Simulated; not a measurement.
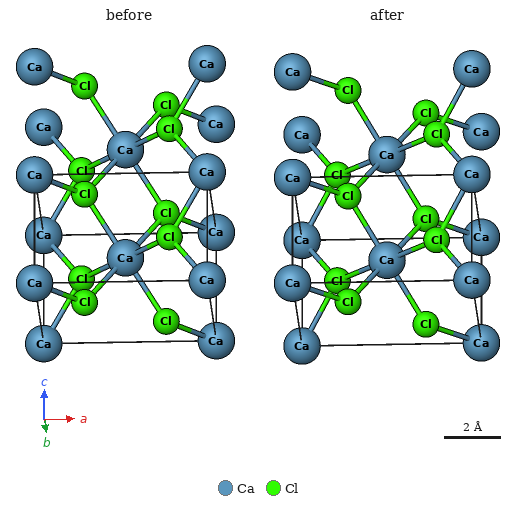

Left: crystalline CaCl2 (built on the measured structure type) at its r2SCAN-relaxed geometry. Right: the same structure after one change, at the same scale. The picture is a ball-and-stick view of the cell of the calculation, repeated 1 × 1 × 2 with one cell outlined, seen from a free direction.

All numbers below come from DFT, PBE, plane waves, PAW. Set-up: plane-wave cutoff 420 eV; k-point mesh 4 × 4 × 6; occupations fermi dirac; smearing width 0.02 eV; no spin polarisation.

### What distinguishes the right structure from the left one?

The cell is strained by −2.4 % along c and +3.9 % across it (volume +5.4 %). The atoms and the free axis were relaxed with r2SCAN under that strain, and this is a single point on that geometry.

### And its effect?

Energy change: +4.2 meV per atom. Pressure: 0.8 GPa before, −0.3 GPa after. The principal stresses (compression positive) are 0.7 GPa along c, −0.7 GPa along a, −1.1 GPa along b. The forces stay under 0.01 eV/Å. Some distances before and after: Ca–Cl 2.744 → 2.748 to 2.828 Å. The space group stays Pnnm (No. 58).

Timing: of two timed runs behind this (PBE single point; inputs of 6 atoms), the shorter took 3.7 s of wall time and the longer 4.3 s, on 4 threads of Arm Neoverse V1. Launch command: `dft run input.yaml --threads 4 --pin off --max-ram 4608MiB --backend cpu --events-out ev --progress --plain --runs-dir out`. The hosts were shared with other jobs. The program was a development build.
